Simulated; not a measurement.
**Run report: Eu2Pd6B (charge −1), single-point calculation (part 1 of 2)**

System: Eu2Pd6B (P4/mmm, 18 atoms in the cell, total charge −1).
Method: DFT, PBEsol, plane waves, PAW.

The structure derives from a Materials Project entry. The run did not end well.

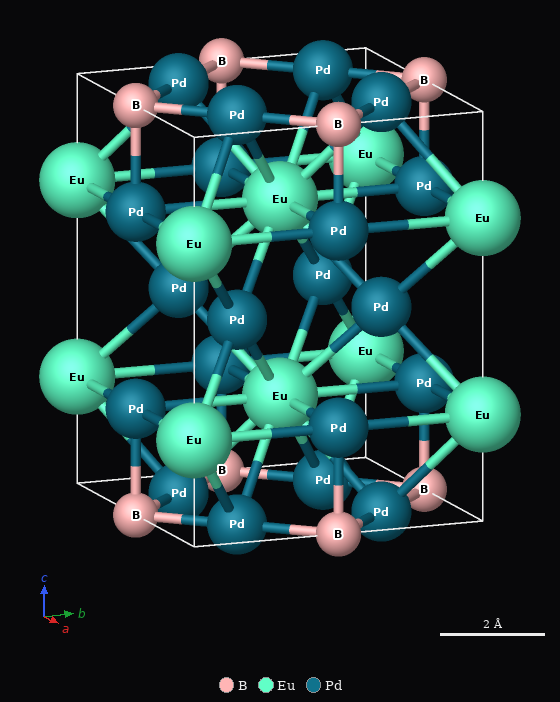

**Figure 1.** The input geometry (ball-and-stick view of the cell of the calculation, seen slightly off an axis). An atom can appear more than once, as a periodic image.

Input file:
```yaml
crystal:
  lattice:
    - [-4.2527045419, 4.2527045419, 0.0]
    - [4.2527045419, 4.2527045419, 0.0]
    - [0.0, 0.0, -8.1095998392]
  atoms:
    - { symbol: B, position: [0.0, 0.5, 0.0], spin: 0.2 }
    - { symbol: B, position: [0.5, 0.0, 0.0], spin: 0.2 }
    - { symbol: Eu, position: [0.5, 0.5, 0.2601036654], spin: 0.2 }
    - { symbol: Eu, position: [0.0, 0.0, 0.2601036654], spin: 0.2 }
    - { symbol: Eu, position: [0.5, 0.5, 0.7398963346], spin: 0.2 }
    - { symbol: Eu, position: [0.0, 0.0, 0.7398963346], spin: 0.2 }
    - { symbol: Pd, position: [0.25, 0.25, 0.0], spin: 0.2 }
    - { symbol: Pd, position: [0.75, 0.75, 0.0], spin: 0.2 }
    - { symbol: Pd, position: [0.75, 0.75, 0.5], spin: 0.2 }
    - { symbol: Pd, position: [0.25, 0.25, 0.5], spin: 0.2 }
    - { symbol: Pd, position: [0.0, 0.5, 0.2594142184], spin: 0.2 }
    - { symbol: Pd, position: [0.5, 0.0, 0.2594142184], spin: 0.2 }
    - { symbol: Pd, position: [0.0, 0.5, 0.7405857816], spin: 0.2 }
    - { symbol: Pd, position: [0.5, 0.0, 0.7405857816], spin: 0.2 }
    - { symbol: Pd, position: [0.75, 0.25, 0.0], spin: 0.2 }
    - { symbol: Pd, position: [0.25, 0.75, 0.0], spin: 0.2 }
    - { symbol: Pd, position: [0.75, 0.25, 0.5], spin: 0.2 }
    - { symbol: Pd, position: [0.25, 0.75, 0.5], spin: 0.2 }
basis:
  ecutwfc: 420
kpoints:
  mp_grid: { grid: [4, 4, 4] }
hamiltonian:
  xc: pbesol
scf:
  occupations: { method: tetrahedron_uncorrected }
  lower_state_search: "off"
output:
  forces: true
  eigenvalues: true
  stress: true
magnetization:
  spin_polarized: true
total_charge: -1
```

Run on 8 threads of Arm Neoverse V1, 24 GiB of memory available, shared host.

Command:
```bash
dft run input.yaml --threads 8 --pin off --max-ram 14336MiB --backend cpu --events-out ev --progress --plain --runs-dir out
```

What the program printed:
```
band count auto-derived: 179 (N_el = 291.0; filled up to band 146; 177 by the electrons, moments and atoms)
Engine: dft, aarch64-unknown-linux-gnu
Pseudopotentials: kind: paw
Pseudopotential: B, paw, valence charge 3, recommended cutoff 420 eV (normal), B.paw
Pseudopotential: Eu, paw, valence charge 17, recommended cutoff 420 eV (normal), Eu.paw
Pseudopotential: Pd, paw, valence charge 18, recommended cutoff 420 eV (normal), Pd.paw
Functional definition: PBEsol
  exchange = pbesol_x
  correlation = pbesol_c
Crystal: 18 atoms, lattice volume = 293.332 Å³
Basis set: ecut = 420 eV, 5759 PW (Γ), exchange–correlation on 90×90×120 points (8 copies of the dense FFT grid, shifted against one another)
Bands: 179, of which v1, the nominal top of the filled ones, is band 146 counted from 1 (145 counted from 0)
Symmetry: 32 space group operations
Space group: P4/mmm (ITA 123), of the structure as read, at distance tolerance 6.6e-5 Å
Magnetic group: BNS 123.339 (UNI 999), of the structure as read, at distance tolerance 6.6e-5 Å
k-points: 18 of 64
Non-local potential: B, projectors of the file, l = 0: 2, l = 1: 2, l = 2: 1
Non-local potential: Eu, projectors of the file, l = 0: 3, l = 1: 2, l = 2: 2, l = 3: 3
Non-local potential: Pd, projectors of the file, l = 0: 2, l = 1: 2, l = 2: 2, l = 3: 1
PAW form: soft (Blöchl's): semilocal exchange-correlation on the pseudo side does not see the compensation charge
PAW frozen core: B, regenerated for the run's functional, and the local potential with it (the file was generated under x = pbe(κ = 0.804, μ = 0.2195149727645171), c = pbe(β = 0.06672455060314922))
PAW frozen core: Eu, regenerated for the run's functional, and the local potential with it (the file was generated under x = pbe(κ = 0.804, μ = 0.2195149727645171), c = pbe(β = 0.06672455060314922))
PAW frozen core: Pd, regenerated for the run's functional, and the local potential with it (the file was generated under x = pbe(κ = 0.804, μ = 0.2195149727645171), c = pbe(β = 0.06672455060314922))
PAW one-centre angular grid: B, 110 points (default); XC on 64 Gauss nodes
PAW one-centre angular grid: Eu, 590 points (default); XC on 64 Gauss nodes
PAW one-centre angular grid: Pd, 590 points (default); XC on 64 Gauss nodes
Initial density: superposition of atomic densities (chi_scale 0.1, normalization cell)
Starting moments: Σ|m| = 3.6 μB on 18 of 18 sites
Initial wavefunctions: pseudopotential atomic-orbital guess
Functional: x = pbesol(κ = 0.804, μ = 0.12345679012345678), c = pbesol(β = 0.046)
```

Time and hardware: the run behind this (18 atoms in its input) was stopped at its time limit after 2.4 min of wall time on 8 threads of Arm Neoverse V1. The machine was shared with other jobs. The program was a development build.
